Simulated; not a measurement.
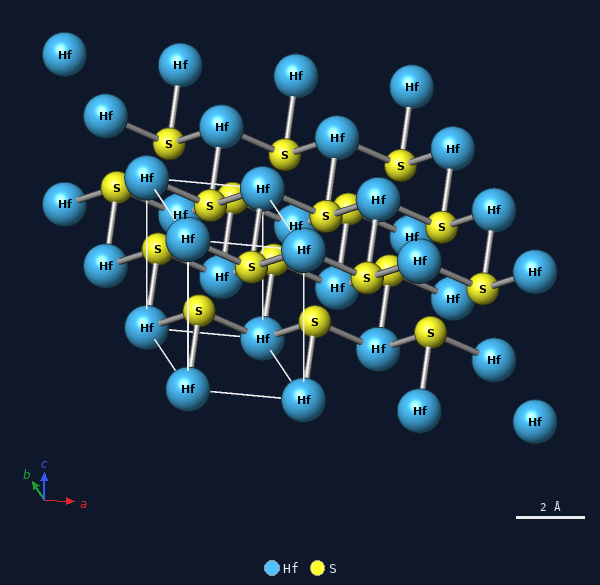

The structure (ball-and-stick view of the cell of the calculation, repeated 3 × 3 × 1, seen at an oblique angle). An atom can appear more than once, as a periodic image. Near neighbours in the periodic cell (some may lie outside the picture): Hf has 6 S at 2.50 Å; S has 3 Hf at 2.50 Å.

Phonon calculation of HfS$_{2}$

- system: HfS$_{2}$ (P-3m1, 3 atoms in the cell)
- method: DFT PBEsol, scalar-relativistic, plane waves, PAW, no spin polarisation

The structure derives from a Materials Project entry. It belongs to a series of runs on one base structure; here: zone-centre phonons at 7 GPa.

Log
```
Engine: dft, aarch64-unknown-linux-gnu
Pseudopotentials: kind: paw
Pseudopotential: Hf, paw, valence charge 26, recommended cutoff 420 eV (normal), Hf.paw
Pseudopotential: S, paw, valence charge 6, recommended cutoff 420 eV (normal), S.paw
Functional definition: PBEsol
  exchange = pbesol_x
  correlation = pbesol_c
Crystal: 3 atoms, lattice volume = 56.683 Å³
Basis set: ecut = 420 eV, 1103 PW (Γ), exchange–correlation on 48×48×72 points (8 copies of the dense FFT grid, shifted against one another)
Bands: 23, of which v1, the nominal top of the filled ones, is band 19 counted from 1 (18 counted from 0)
Symmetry: 12 space group operations
k-points: 320 of 1152 (irreducible under 2 space group operations, time reversal used)
Non-local potential: Hf, projectors of the file, l = 0: 3, l = 1: 2, l = 2: 2, l = 3: 3
Non-local potential: S, projectors of the file, l = 0: 2, l = 1: 2, l = 2: 2
PAW form: soft (Blöchl's): semilocal exchange-correlation on the pseudo side does not see the compensation charge
PAW frozen core: Hf, regenerated for the run's functional, and the local potential with it (the file was generated under x = pbe(κ = 0.804, μ = 0.2195149727645171), c = pbe(β = 0.06672455060314922))
PAW frozen core: S, regenerated for the run's functional, and the local potential with it (the file was generated under x = pbe(κ = 0.804, μ = 0.2195149727645171), c = pbe(β = 0.06672455060314922))
PAW one-centre angular grid: Hf, 590 points (default); XC on 64 Gauss nodes
PAW one-centre angular grid: S, 110 points (default); XC on 64 Gauss nodes
Initial density: superposition of atomic densities (neutral atoms: chi_scale 0, normalization atom), corrected by the library's trained network
Initial wavefunctions: pseudopotential atomic-orbital guess
Functional: x = pbesol(κ = 0.804, μ = 0.12345679012345678), c = pbesol(β = 0.046)
SCF iter   1: F=—  HF=-17372.424415 eV  |F-HF|=—  |Δ(HF+E_count)|=         —  Δρ=5.50e-3  dr2=2.71e-2  ethr=1.77e-3  ⟨swp⟩=5.0  Hψ=30628  notcnv=0
preconditioner: auto → Kerker (q_TF=auto, 2.552 Å⁻¹)  [metal: Δε(μ)=0.262 eV  Ē_g=11.803 eV  σ=0.150 eV  W_gap=0.39  n_scr=22 (ndim 8)  ℏωp=27.0 eV  f_vac=0.012  D(μ)=0.21/eV (n_scr^D=0)]
SCF iter   2: F=—  HF=-17372.419288 eV  |F-HF|=—  |Δ(HF+E_count)|=   5.13e-3  Δρ=2.60e-3  dr2=5.33e-3  ethr=7.14e-5  ⟨swp⟩=1.1  Hψ=9979  notcnv=0
SCF iter   3: F=—  HF=-17372.418451 eV  |F-HF|=—  |Δ(HF+E_count)|=   8.38e-4  Δρ=5.44e-4  dr2=2.39e-4  ethr=1.40e-5  ⟨swp⟩=2.0  Hψ=11501  notcnv=0
SCF iter   4: F=—  HF=-17372.418470 eV  |F-HF|=—  |Δ(HF+E_count)|=   1.97e-5  Δρ=1.46e-4  dr2=3.27e-5  ethr=6.29e-7  ⟨swp⟩=2.7  Hψ=12389  notcnv=0
SCF iter   5: F=—  HF=-17372.418483 eV  |F-HF|=—  |Δ(HF+E_count)|=   1.25e-5  Δρ=1.41e-4  dr2=1.17e-5  ethr=8.61e-8  ⟨swp⟩=2.0  Hψ=13445  notcnv=0
SCF iter   6: F=—  HF=-17372.418471 eV  |F-HF|=—  |Δ(HF+E_count)|=   1.13e-5  Δρ=4.31e-5  dr2=2.18e-6  ethr=3.07e-8  ⟨swp⟩=2.0  Hψ=13385  notcnv=0
SCF iter   7: F=—  HF=-17372.418473 eV  |F-HF|=—  |Δ(HF+E_count)|=   1.52e-6  Δρ=1.09e-5  dr2=9.64e-8  ethr=5.74e-9  ⟨swp⟩=2.0  Hψ=11527  notcnv=0
SCF iter   8: F=—  HF=-17372.418473 eV  |F-HF|=—  |Δ(HF+E_count)|=   5.54e-8  Δρ=5.00e-6  dr2=2.69e-8  ethr=2.54e-10  ⟨swp⟩=2.1  Hψ=12367  notcnv=0
SCF iter   9: F=—  HF=-17372.418473 eV  |F-HF|=—  |Δ(HF+E_count)|=   1.51e-9  Δρ=1.36e-6  dr2=1.20e-9  ethr=7.09e-11  ⟨swp⟩=2.0  Hψ=11944  notcnv=0
SCF iter  10: F=—  HF=-17372.418473 eV  |F-HF|=—  |Δ(HF+E_count)|=  1.38e-10  Δρ=3.41e-7  dr2=8.14e-11  ethr=3.15e-12  ⟨swp⟩=2.3  Hψ=13057  notcnv=0
SCF iter  11: F=-17372.418473 eV  HF=-17372.418473 eV  |F-HF|=7.28e-12  |Δ(HF+E_count)|=  2.91e-11  Δρ=6.57e-8  dr2=3.10e-12  ethr=1.00e-12  ⟨swp⟩=5.5  Hψ=32564  notcnv=0
SCF 1 converged in 11 iterations: F = -17372.418473 eV  dr2 = 3.10e-12
  greatest PAW one-centre occupation: 0.998 electrons in one spin orbital (limit 2), on the Hf atom at site 0 (counted from 0), in its partial waves of l = 3
```

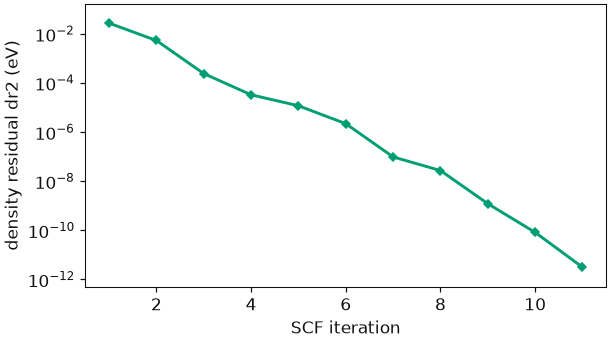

Convergence of the self-consistent field: density residual dr2 against the SCF iteration. The residual falls at every step.

```
DFPT response loops at Γ: preconditioner auto → Kerker (q_TF=auto, 2.552 Å⁻¹) (partly filled bands, converged f_vac=0.010); β = 1.00, the filter's whole step (`scf.mixing.beta` (0.50) is not read by the response loops under this deck's `scf.mixing.preconditioner`; to damp them name `kerker` or `kerker_dos`, under which they read `scf.mixing.beta`, and type it under 1.00, their step now; both keys bind the ground state too); Broyden in place of MSR1
SCF converged after 11 iterations
Free energy (F): -17372.418473 eV
Harris-Foulkes:  -17372.418473 eV  (|F-HF|=7.28e-12)
Internal energy: -17372.401509 eV  (E = F + TS)
E sigma→0 (E₀):  -17372.409991 eV
Entropy (-TS):   -0.016964 eV (-5.655 meV/atom)
Fermi energy:    12.150549 eV
--- Per-component energies (eV) ---
  E_band       = -105.462612
  E_kinetic    = 640.206949
  E_local      = -7415.375451  (includes V_loc(G=0)·N_el)
  E_nonlocal   = -1180.219681
  E_hartree    = 3441.726575
  E_xc         = -491.874247
  E_vxc        = -443.263225  (∫ρ·V_xc dr)
  E_paw        = -7975.780132  (= ΣΔE_a)
  E_vpaw       = 1409.735688  (= ΣTr[D̂ρ^β])
  E_aug_tail   = 0.000002  (compensation charges beyond the density's cutoff)
  E_ewald      = -4392.460513
  E_core_change = 1.374990  (= ΣΔE_core)
  E_smearing   = -0.016964  (= −TS)
  E_closure    = 0.000000  (closes the sum)
  Σ components = -17372.418473   (vs F -17372.418473, Δ=0.00e0)
--- Band table (eV; the first three rows and the last of 320) ---
  k-point 0: bands = ["-49.9636", "-18.7265", "-18.5711", "-18.5711", "-2.1507", "-0.2244", "0.0803", "0.0938", "0.0938", "0.1151", "0.1151", "0.1221", "0.6129", "5.8932", "8.8420", "8.8420", "11.8364", "11.8364", "12.2919", "13.7132", "13.7132", "14.0361", "16.7284"]
  k-point 1: bands = ["-49.9636", "-18.7267", "-18.5711", "-18.5711", "-2.0885", "-0.2667", "0.0802", "0.0938", "0.0938", "0.1151", "0.1151", "0.1221", "0.5160", "6.1111", "8.8602", "8.8602", "11.7694", "11.7694", "11.8268", "13.6942", "13.6942", "14.2138", "16.8730"]
  k-point 2: bands = ["-49.9636", "-18.7273", "-18.5711", "-18.5711", "-1.9081", "-0.4295", "0.0799", "0.0937", "0.0937", "0.1152", "0.1152", "0.1221", "0.3290", "6.6961", "8.9062", "8.9062", "10.8740", "11.6140", "11.6140", "13.6471", "13.6471", "14.4110", "17.2460"]
  k-point 319: bands = ["-49.9515", "-18.8184", "-18.7009", "-18.6625", "-0.4732", "-0.2569", "0.0873", "0.0963", "0.1020", "0.1070", "0.1176", "0.1918", "0.3759", "6.9519", "7.1388", "8.8663", "8.9363", "9.8659", "10.1519", "14.1553", "14.2589", "16.3152", "17.3541"]
--- Phonons (Γ-DFPT): 4 representative perturbations + reference, on 320 of 1152 k-points (Σ response iterations 14) ---
  k mesh reduced under 2 symmetry operations, with k and −k counted as one. Each operation leaves every solved perturbation unchanged. A smaller set is not used because it would not reduce the number of displacements times k-points to solve
  ASR residual: 9.760e-5 → 0.000e0 eV/Å²; symmetrization residual: 3.851e-5 eV/Å²
  ASR residual per site (eV/Å²): 9.76e-5 3.41e-6 3.41e-6
  Γ frequencies (cm⁻¹): 0.00 0.00 0.00 174.68 174.68 269.69 269.69 326.46 360.46
  non-analytic LO–TO correction: not included (Born effective charges unavailable; polar crystals: no LO–TO splitting at Γ)
```

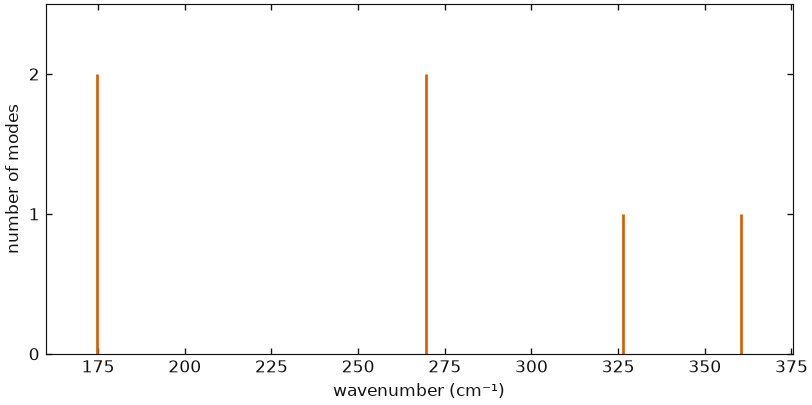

Optical phonons at the zone centre (no LO–TO term); neighbouring modes closer than 3 cm⁻¹ are counted in one stick. 6 modes from 175 to 360 cm⁻¹, none imaginary.

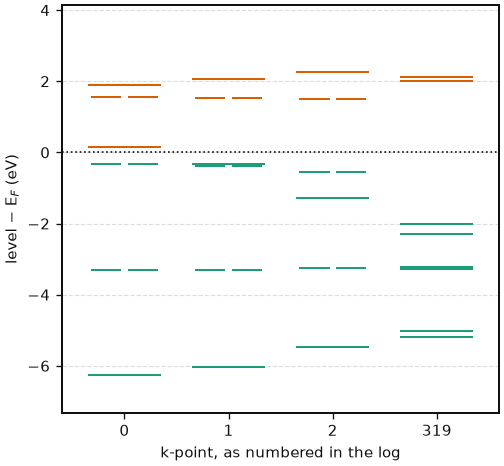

Kohn–Sham levels near the Fermi level (dotted) at the few k-points that the log prints; levels within 0.02 eV of each other stand side by side. The system is metallic on the full mesh.

This output came from the following input.

Input file
```yaml
crystal:
  lattice:
    - [3.4877670386, 0.0, 0.0]
    - [-1.7438835193, 3.0204948579, 0.0]
    - [0.0, 0.0, 5.3805194823]
  atoms:
    - { symbol: Hf, position: [0.0, 0.0, 0.0] }
    - { symbol: S, position: [0.6666666667, 0.3333333333, 0.7260709177] }
    - { symbol: S, position: [0.3333333333, 0.6666666667, 0.2739290823] }
basis:
  ecutwfc: 420
kpoints:
  mp_grid: { grid: [12, 12, 8] }
hamiltonian:
  xc: pbesol
scf:
  occupations: { method: fermi_dirac, width: 0.15 }
output:
  eigenvalues: true
phonons:
  method: dfpt
  eigenvectors: true
```

Command:
```bash
dft run input.yaml --threads 1 --pin off --max-ram 3072MiB --backend cpu --events-out ev --progress --plain --runs-dir out
```

Key numbers

```tsv
quantity	value
outcome	converged
space group (tolerance 0.01 Å)	P-3m1 (164)
electrons treated	38
free energy	−17372.4185 eV
Fermi energy	12.151 eV
gap on the k-point mesh	none (metallic)
hardware	1 thread of Arm Neoverse V1, 24 GiB of memory available, shared host
wall time	3.8 min
peak memory	1.5 GiB
```

Notes

Results are sensitive to the k-point mesh. Spin–orbit coupling is left out, which matters for Hf.
